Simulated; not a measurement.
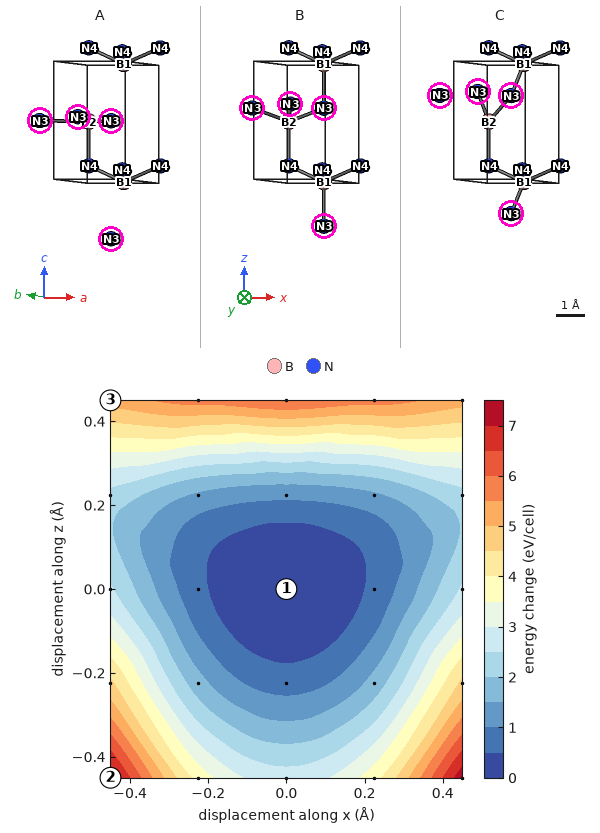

Energy scan for a crystal of BN (P6_3mc), in which N3 (one in each cell of 4 atoms) is moved over the plane of the Cartesian directions x and z, all else fixed. The map is interpolated between the computed points (dots). The frames are shuffled; each belongs to one numbered point. Style: ball-and-stick. Shown: the cell of the calculation, nearly along the normal of the scanned plane. The ringed atoms are those of the scanned coordinates.

Theory: DFT PBE, scalar-relativistic, plane waves, PAW. Settings: plane-wave cutoff 420 eV; k-point mesh 12 × 12 × 6; occupations gaussian; smearing width 0.05 eV; no spin polarisation. Energies (free energies at the smearing named) are counted from the relaxed crystal.

> Which frame belongs to which numbered point?

Point 1 is frame B, at (0.000, 0.000) and 0.00 eV/cell; 2 is frame A, at (−0.450, −0.450) and 7.32 eV/cell; 3 is frame C, at (−0.450, 0.450) and 5.20 eV/cell. In pairs of (displacement along x (Å); displacement along z (Å)): the lowest computed point lies at (0.000, 0.000) (0.00 eV/cell), the highest at (−0.450, −0.450), (0.450, −0.450) (7.32 eV/cell).

Run times: 15 of the runs behind this (PBE single point; inputs of 4 atoms) took 1.5 to 11 s of wall time each (median 8 s), on 2 threads of Intel Xeon Platinum 8259CL (Skylake/Cascade Lake). Launch command: `dft run input.yaml --threads 2 --pin off --max-ram 5120MiB --backend cpu --events-out ev --progress --plain --runs-dir out`. The hosts were shared, and the program was a development build.
